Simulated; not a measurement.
# MnPtF₆: what the fields show

```
CELL_PARAMETERS angstrom
2.56494 1.48088 4.78050
-2.56494 1.48088 4.78050
0.00000 -5.92348 9.56101
ATOMIC_POSITIONS crystal
F 0.23900 0.64900 0.43600
F 0.23900 0.64900 0.93600
F 0.87200 0.23900 0.32450
F 0.87200 0.23900 0.82450
F 0.64900 0.87200 0.11950
F 0.64900 0.87200 0.61950
F 0.76100 0.35100 0.06400
F 0.76100 0.35100 0.56400
F 0.12800 0.76100 0.17550
F 0.12800 0.76100 0.67550
F 0.35100 0.12800 0.38050
F 0.35100 0.12800 0.88050
Pt 0.00000 0.00000 0.00000
Pt 0.00000 0.00000 0.50000
Mn 0.50000 0.50000 0.25000
Mn 0.50000 0.50000 0.75000
```

Space group R-3; not relaxed (largest force 1.2 eV/Å); computed pressure about 11 GPa in this cell; not the lowest SCF solution found, which lies 2 meV/atom lower; Hubbard U of 1.66 eV on Mn d only; site moments Mn: +4.1 μB (×2) in one cell of 16 atoms, with smaller moments on Pt (up to +0.10 μB) (parallel moments (a ferromagnetic arrangement) in this solution); spin-polarised.

All numbers below come from an electronic-structure code, DFT, PAW plane waves, PBE+U.

Core electrons are frozen (PAW), and the valence fields are smoothed inside the atomic spheres.

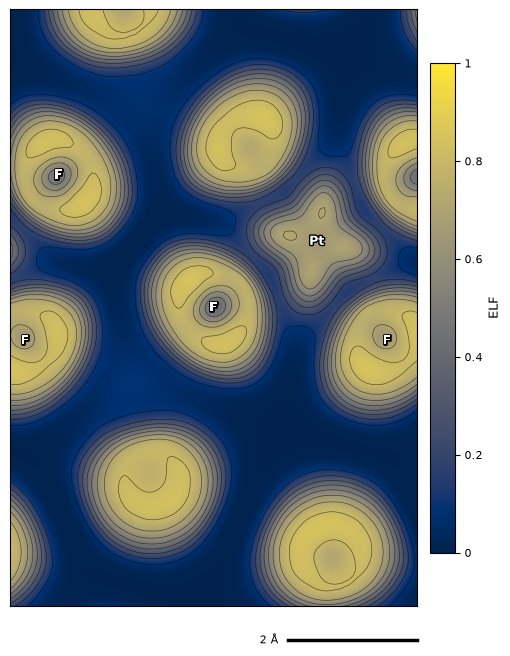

Figure 1. ELF on the (011) plane of the calculation cell.

### Read the bonding off the picture.

- The plane passes through F and Pt nuclei.
- Atoms just off the plane (F, 0.3 Å away) can leave unmarked features too.
- Pt–F (1.91 Å): the ELF peaks at about 0.75 in the valence shell of F, 0.6 Å from its nucleus, and is about 0.15 at the midpoint: no localised pair shows between them.
- The features right at Pt lie inside the PAW spheres, where the map follows smoothed inner orbitals and isn't to be read closely.

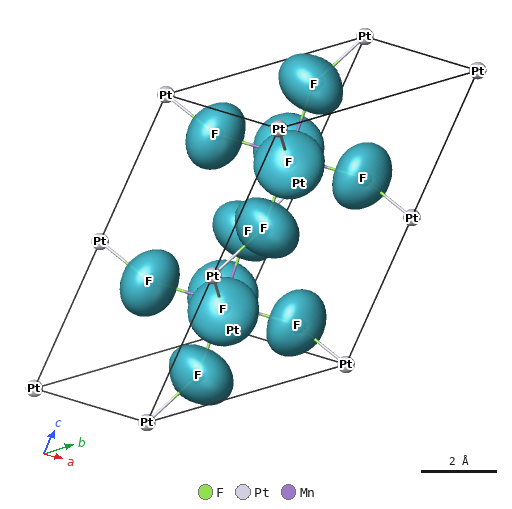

Figure 2. Isosurface of the electron localisation function at 0.6 (cyan), seen at an oblique angle. Core shells are left out. Sticks mark near contacts.

### Identify the bonds, lone pairs and shells in this picture.

The ELF exceeds this value in twelve regions wrapped around F (the valence shell of each), counted in one cell of 16 atoms. Regions shared between cells count once. Along the contacts the grid gives the following. Mn–F (2.06 Å): the ELF peaks at about 0.80 in the valence shell of F, 0.6 Å from its nucleus, and drops to about 0.10 between the two atoms (no localised pair shows between them).

The run behind this (16 atoms in its input) needed 44 s of wall time on 2 threads (processor not recorded). The program was a development build.
